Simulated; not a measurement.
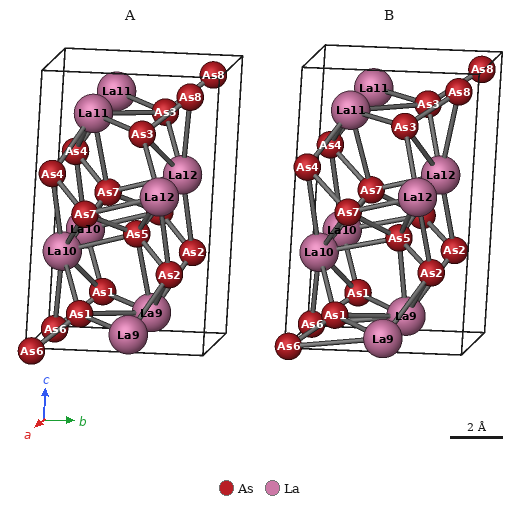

Two geometries of solid LaAs₂ (built on the LaAs2-type type): one is the relaxed structure, the other was perturbed away from it. Style: ball-and-stick. Shown: the cell of the calculation, repeated 2 × 1 × 1 with one cell outlined, slightly off an axis.

The calculation used DFT r2SCAN, scalar-relativistic, plane waves, PAW. Settings: plane-wave cutoff 500 eV; k-point mesh 6 × 4 × 4; occupations gaussian; smearing width 0.05 eV; no spin polarisation.

**Which one is perturbed?**

Structure B is the perturbed one. The cell is strained by +1.3 % along [1 1 2], +0.1 % roughly along a, −0.4 % roughly along [1 −3 1] (volume +1.0 %) and atoms are displaced by up to 0.38 Å (root mean square over those that move 0.24 Å) relative to the cell: As8 0.38 Å roughly along [−3 2 0], La9 0.24 Å along [2 −3 −2]. No relaxation follows. Some distances before and after: As–La 3.238 → 2.830 to 3.287 Å, As–La 3.156 → 3.093 to 3.531 Å, As–La 3.256 → 2.942 to 3.546 Å, As–As 2.466 → 2.360 to 2.744 Å. The space group (tolerance 0.01 Å) goes from P2_1/c (No. 14) to P1 (No. 1). Energy change: +155 meV per atom. The pressure goes from 0.0 to 0.5 GPa. The principal stresses (compression positive) are 2.9 GPa along [−1 3 1], 0.8 GPa roughly along [0 1 −1], −2.0 GPa in a general direction near a. The largest force is 2.4 eV/Å, on As8, roughly along [3 −2 0]. The forces mostly point back along the displacements (cosine −0.86). The gap on the k-mesh: 0.33 eV before, 0.15 eV after.

Wall times with 12 atoms in the input: r2SCAN single point, 1.8 min on 4 threads of Arm Neoverse V1; r2SCAN fixed-volume relaxation, 3.3 min on 4 threads of Intel Xeon Platinum 8259CL (Skylake/Cascade Lake). Launch command: `dft run input.yaml --threads 4 --pin off --max-ram 8192MiB --backend cpu --events-out ev --progress --plain --runs-dir out`. Each time covers all that its run computed. The hosts were shared, so the times are rough. The program was a development build.
